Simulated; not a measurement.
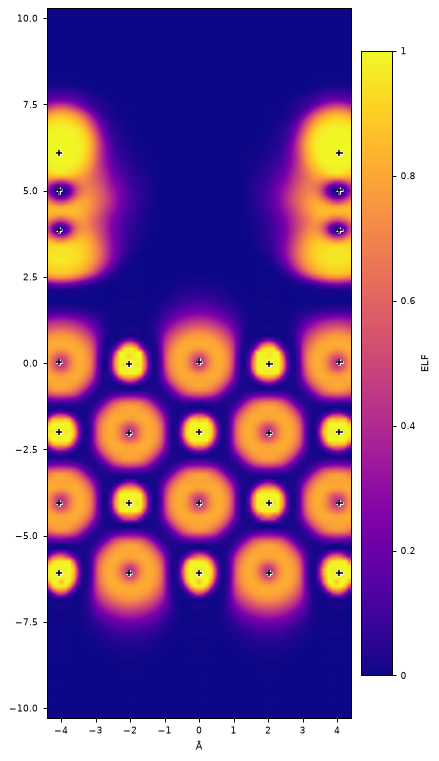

The electron localisation function on a plane through atoms (crosses mark nuclei in the plane).

Theory: DFT PBE, scalar-relativistic, plane waves, PAW.

Candidates:
A. Ti15Al16Cr (cell with a defect), a = 8.16 Å, b = 8.96 Å, c = 8.96 Å, α = 78.05°, β = 62.93°, γ = 62.93°. The program warned that a starting moment wasn't kept; spin-polarised.
B. TiAl, a = 8.16 Å, b = 8.96 Å, c = 8.96 Å, α = 78.05°, β = 62.93°, γ = 62.93°. Space group P4/mmm; a structure from a database of computed crystals, not necessarily the ambient phase; computed without spin polarisation.
C. Li16HCNF16 (slab), a = 5.75 Å, b = 5.75 Å, c = 26.32 Å, α = 90.00°, β = 90.00°, γ = 90.00°. Relaxed with some atoms held in place (force components of up to 0.3 eV/Å remain on those).

**Which system is this?**

Candidate C: Li16HCNF16 on the (11̄0) plane of the calculation cell, a cut from vacuum to vacuum, which holds Li, F, C, N and H. C–H (1.07 Å): the ELF is about 1 at the midpoint: a covalent bond by its length. C–N (1.16 Å): the ELF peaks at about 0.85 between the atoms (inside overlapping PAW spheres, so only a guide): a multiple bond.

Wall time of the runs: PBE single point (32 atoms), 26 s; PBE relaxation (2 runs, 32 to 35 atoms), 1.7 to 9.9 min each. They ran on 4 threads of Arm Neoverse V1. The times give a sense of scale, and aren't a controlled comparison. The hosts were shared with other jobs. The program was a development build.
